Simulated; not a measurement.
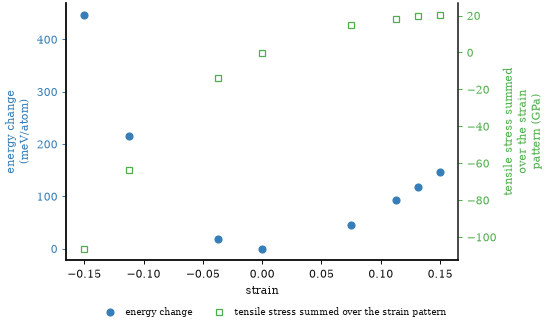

The plot gives the computed energy change and tensile stress summed over the strain pattern against strain for Cu, space group Cmcm (No. 63).

Starting cell:
```yaml
crystal:
  lattice:
    - [1.21480, -3.95985, 0.00000]
    - [1.21480, 3.95985, 0.00000]
    - [0.00000, 0.00000, 2.46771]
  atoms:
    - { symbol: Cu, position: [0.13385, 0.86615, 0.25000] }
    - { symbol: Cu, position: [0.86615, 0.13385, 0.75000] }
```

Calculation: homogeneous strain of a crystal along one Voigt pattern with engineering shear, fractional coordinates fixed, by plane-wave density functional theory with PAW datasets, free energies less that of the undisturbed cell; scalar-relativistic. Level: PBEsol, no spin polarisation.

- wave cutoff: 420 eV
- k mesh: 26×26×24
- occupations: Gaussian
- smearing width: 0.15 eV
- k shift: (0, 0, 0) (mesh steps)
- start: relaxed
- strain pattern: (0, 0, 1, 0, 0, 0) (xx yy zz yz xz xy with engineering shear)

The points at strain −0.0750 and 0.0375 are left out of the plot. What values does the calculation give there?

```
 strain  energy change (meV/atom)  tensile stress summed over the strain pattern (GPa)
-0.0750                        82                                                  -34
 0.0375                        13                                                    9
```

Time and hardware: 10 of the runs behind this (PBEsol single point; inputs of 2 atoms) took 28 to 46 s of wall time each (median 35 s), on one thread of Intel Xeon 6975P-C (Granite Rapids). Launch command: `dft run input.yaml --threads 1 --pin off --max-ram 2560MiB --backend cpu --events-out ev --progress --plain --runs-dir out`. The hosts were shared, so the times are rough. The program was a development build.
